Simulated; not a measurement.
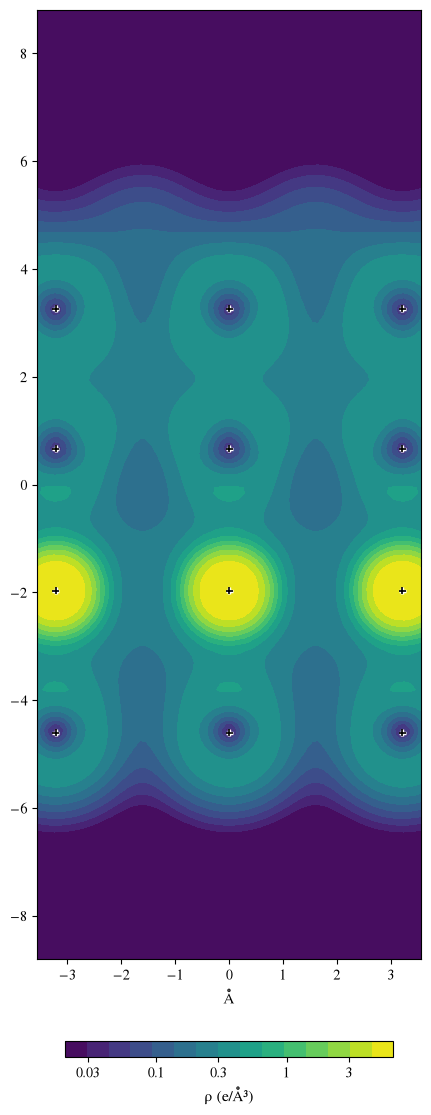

The valence pseudo-density on a plane through atoms (crosses mark nuclei in the plane).

These are results of DFT PBE, scalar-relativistic, plane waves, PAW, not measurements.

Candidates:
A. TiO2, a = 3.80 Å, b = 3.80 Å, c = 9.70 Å, α = 89.98°, β = 89.98°, γ = 90.00°. Space group I4₁/amd; a cell that goes back to a database of computed crystals (as listed there, or changed since), not necessarily the ambient phase; computed without spin polarisation.
B. Si3Mo (slab), a = 3.22 Å, b = 3.22 Å, c = 24.21 Å, α = 90.00°, β = 90.00°, γ = 90.00°. Not relaxed (largest force 0.4 eV/Å); computed without spin polarisation.
C. Si, a = 5.47 Å, b = 5.47 Å, c = 5.47 Å, α = 90.00°, β = 90.00°, γ = 90.00°. Space group Fd-3m.

Which candidate gave the map?

Candidate B: Si3Mo on the (100) plane of the calculation cell, a cut from vacuum to vacuum, which holds Si and Mo. Si–Mo (2.64 Å): ρ at the midpoint is about 0.4 e/Å³.

Wall times: PBE single point (2 runs, 2 to 8 atoms), 7.5 to 8.2 s each on 1 to 4 threads; PBE cell relaxation (6 atoms), 34 s on one thread. They ran on AMD EPYC 9R45 (Zen 5) or Intel Xeon at 2.5 GHz (Skylake/Cascade Lake). This isn't a like-for-like benchmark. The hosts were shared with other jobs. The program was a development build.
